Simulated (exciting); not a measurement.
## Energy of Bi along an even scaling of the cell

System: Bi (R-3m, 2 atoms in the cell).
Method: Kohn-Sham DFT of a periodic cell, PBEsol, all-electron LAPW+lo, shipped species files, no spin polarisation (exciting sodium).

The 7 runs differ only in the geometry, by an even scaling of the cell at fixed fractional positions. The structure derives from an entry of the Crystallography Open Database.

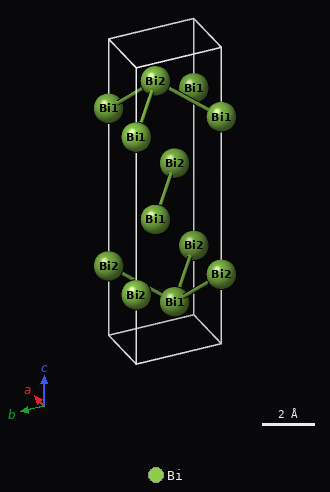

Figure 1. The structure of run 4 (ball-and-stick view of the cell 3 times as large as that of the calculation, set on its symmetry axes, seen at an oblique angle; atoms are numbered from 1 in the order of the input).

**Input of run 4**
```
<input>
  <title>Bi</title>
  <structure speciespath="./" tshift="false">
    <crystal scale="1">
      <basevect>4.284953987589 2.473919338223 7.441741478776</basevect>
      <basevect>-4.284953987589 2.473919338223 7.441741478776</basevect>
      <basevect>0.000000000000 -4.947838676447 7.441741478776</basevect>
    </crystal>
    <species speciesfile="Bi.xml" rmt="2.3">
      <atom coord="0.766000000000 0.766000000000 0.766000000000"/>
      <atom coord="0.234000000000 0.234000000000 0.234000000000"/>
    </species>
  </structure>
  <groundstate do="fromscratch" ngridk="7 7 7" rgkmax="9" gmaxvr="14" lmaxapw="10" lmaxmat="10" lmaxvr="8" xctype="GGA_PBE_SOL" stype="Fermi Dirac" swidth="0.00183747" nempty="10" ValenceRelativity="iora*" epsengy="1e-05" epspot="1e-05" maxscl="60" tforce="true" outputlevel="normal"/>
</input>
```

Command:
```bash
OMP_NUM_THREADS=1 exciting_smp
```

Lattice vectors (Å) and fractional positions of run 4:
```
   2.267500    1.309142    3.938000
  -2.267500    1.309142    3.938000
   0.000000   -2.618283    3.938000
Bi  0.766000  0.766000  0.766000
Bi  0.234000  0.234000  0.234000
```

Run 2 has the same physical settings and fractional positions; its lattice vectors (Å) are:
```
   2.236854    1.291448    3.884777
  -2.236854    1.291448    3.884777
   0.000000   -2.582897    3.884777
```

**Results, with one run withheld**

| run | volume per atom (Å³) | free energy per atom, from the lowest run given (meV) | gap on the mesh (eV) |
| --- | --- | --- | --- |
| 1 | 32.965 | 17.08 | 0.29 |
| 2 | 33.667 | ? | ? |
| 3 | 34.368 | 0.78 | 0.27 |
| 4 | 35.070 | 0.00 | 0.26 |
| 5 | 35.771 | 3.89 | 0.25 |
| 6 | 36.472 | 10.76 | 0.24 |
| 7 | 37.174 | 22.10 | 0.24 |

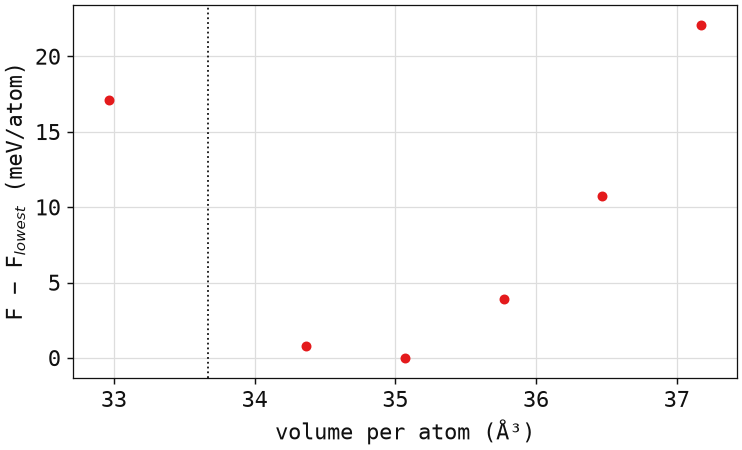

Figure 2. Free energy per atom of the runs given; the dotted line marks run 2.

What should run 2 give?

A cubic polynomial in V^(−2/3) (the Birch–Murnaghan form), fitted to the 6 runs given, misses them by at most 0.29 meV per atom. With x = V^(−2/3) − 0.09300 Å⁻², it reads F = 0.61514 − 2116.5 x + 1.4029e+06 x² − 7.1606e+05 x³ (meV per atom). At run 2 it gives 6.32 meV per atom, and the run itself gives 6.38. The fit has its minimum at 34.835 Å³ per atom, where V d²F/dV² gives 50.4 GPa. Cell shape and fractional positions are held, so this is the stiffness under even scaling; the relaxed bulk modulus wasn't computed. The gap on the mesh goes, without turning, from 0.29 eV in run 1 to 0.24 eV in run 7; run 2 has 0.28 eV. These are gaps of this functional on this mesh, which can miss the band edges; they aren't the measured gap.

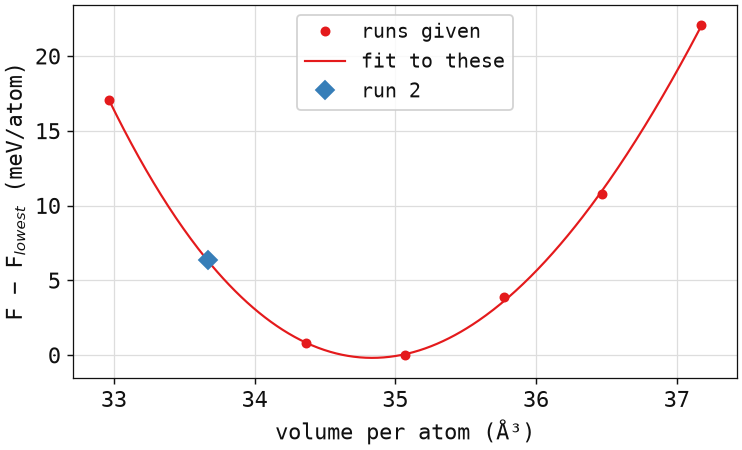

Figure 3. The fit and the withheld run.

**Some lines of the output (run 2)**
```
[...]
 DOS at Fermi energy (states/Ha/cell)       :         3.16402863
 Absolute change in total energy   (target) :  0.273837E-03  ( 0.100000E-04)
 Total energy                               :    -43151.67315144
 Fermi energy                               :         0.24126895
 DOS at Fermi energy (states/Ha/cell)       :         3.16402990
 Absolute change in total energy   (target) :  0.171508E-04  ( 0.100000E-04)
 Total energy                               :    -43151.67315245
 DOS at Fermi energy (states/Ha/cell)       :         3.16403012
 Absolute change in total energy   (target) :  0.100683E-05  ( 0.100000E-04)
 Total energy                               :    -43151.67315579
 DOS at Fermi energy (states/Ha/cell)       :         3.16403020
 Absolute change in total energy   (target) :  0.334147E-05  ( 0.100000E-04)
 Total energy                               :    -43151.67315249
 DOS at Fermi energy (states/Ha/cell)       :         3.16403015
```

Notes: Spin–orbit coupling is left out, which matters for Bi.

Wall times with 2 atoms in the input: PBEsol single point, 3 min; PBEsol equation of state (6 runs), 2.6 to 3.7 min each. They ran on one thread of Arm Neoverse V2. This isn't a like-for-like benchmark. The hosts were shared with other jobs, which can slow a run.
